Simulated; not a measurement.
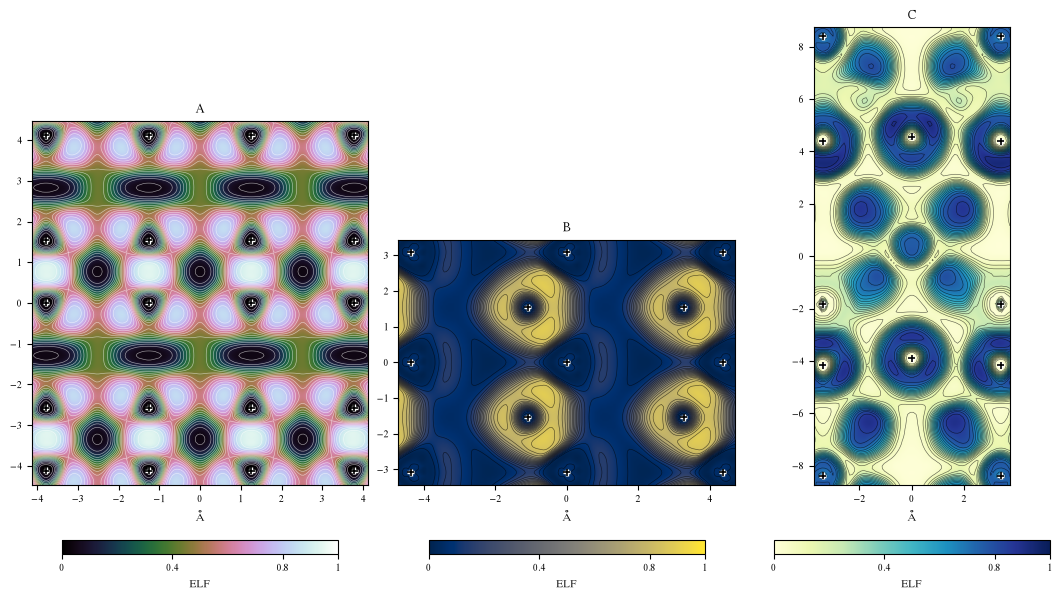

The electron localisation function of 3 systems, each on a plane through atoms (crosses mark nuclei in the plane).

Computed with DFT PBE, plane waves, PAW.

System 1: AlN, the (110) plane of the conventional cell. Space group F-43m; a cell that goes back to a database of computed crystals (as listed there, or changed since), not necessarily the ambient phase.

```
Al N
1.0
     3.08863   -1.78322    2.52186
     0.00000    3.56645    2.52186
    -3.08863   -1.78322    2.52186
Al N
4 4
Direct
  0.00000 0.00000 0.50000
  0.50000 0.50000 0.50000
  0.00000 0.50000 0.00000
  0.50000 0.00000 0.00000
  0.24991 0.24991 0.74992
  0.74991 0.74991 0.74992
  0.24991 0.74991 0.24992
  0.74991 0.24991 0.24992
```

System 2: V$_{4}$GaS$_{8}$, the (010) plane of the conventional cell. Space group R3m; Hubbard U of 4 eV on V d only; the program warned that a lower state may break the symmetry and the state left the space group; spin-polarised.

```
V Ga S
1.0
    -3.39950    5.88811    0.00000
     6.79900    0.00000    0.00000
     0.00000    0.00000  -16.78200
V Ga S
12 3 24
Direct
  0.38860 0.19430 0.79990
  0.72193 0.86097 0.46657
  0.05527 0.52763 0.13323
  0.80570 0.61140 0.79990
  0.13903 0.27807 0.46657
  0.47237 0.94473 0.13323
  0.80570 0.19430 0.79990
  0.13903 0.86097 0.46657
  0.47237 0.52763 0.13323
  0.66667 0.33333 0.94303
  0.00000 0.00000 0.60970
  0.33333 0.66667 0.27637
  0.33333 0.66667 0.66667
  0.66667 0.33333 0.33333
  0.00000 0.00000 0.00000
  0.00000 0.00000 0.86160
  0.33333 0.66667 0.52827
  0.66667 0.33333 0.19493
  0.69873 0.84937 0.71497
  0.03207 0.51603 0.38163
  0.36540 0.18270 0.04830
  0.15063 0.30127 0.71497
  0.48397 0.96793 0.38163
  0.81730 0.63460 0.04830
  0.15063 0.84937 0.71497
  0.48397 0.51603 0.38163
  0.81730 0.18270 0.04830
  0.00387 0.50193 0.87743
  0.33720 0.16860 0.54410
  0.67053 0.83527 0.21077
  0.49807 0.99613 0.87743
  0.83140 0.66280 0.54410
  0.16473 0.32947 0.21077
  0.49807 0.50193 0.87743
  0.83140 0.16860 0.54410
  0.16473 0.83527 0.21077
  0.66667 0.33333 0.70483
  0.00000 0.00000 0.37150
  0.33333 0.66667 0.03817
```

System 3: C, the (010) plane of the conventional cell. Space group P6₃/mmc.

```xyz
4
Lattice="2.5221 0.0000 0.0000 -1.2610 2.1842 0.0000 0.0000 0.0000 4.1186" Properties=species:S:1:pos:R:3 pbc="T T T"
C     0.0000    1.4561    0.2574
C     1.2611    0.7281    2.3167
C     0.0000    1.4561    1.8019
C     1.2611    0.7281    3.8612
```

**Which map belongs to which system?**

Panel A is system 3, C: the plane holds C. C–C (1.54 Å): the ELF peaks at about 0.95 between the atoms (a shared electron pair). Panel B is system 1, AlN: the plane holds Al and N. Al–N (1.89 Å): the ELF peaks at about 0.90 in the valence shell of N, 0.8 Å from its nucleus, and is about 0.85 at the midpoint. Panel C is system 2, V$_{4}$GaS$_{8}$: the plane holds V, Ga and S. Ga–S (2.32 Å): the ELF peaks at about 0.90 in the valence shell of S, 0.8 Å from its nucleus, and is about 0.70 at the midpoint.

Time and hardware: 3 timed runs behind this (inputs of 2 to 13 atoms) took 1.3 s to 63 min of wall time each, on one thread of Arm Neoverse V1 or Arm Neoverse V2. The hosts were shared, so the times are rough. The program was a development build.
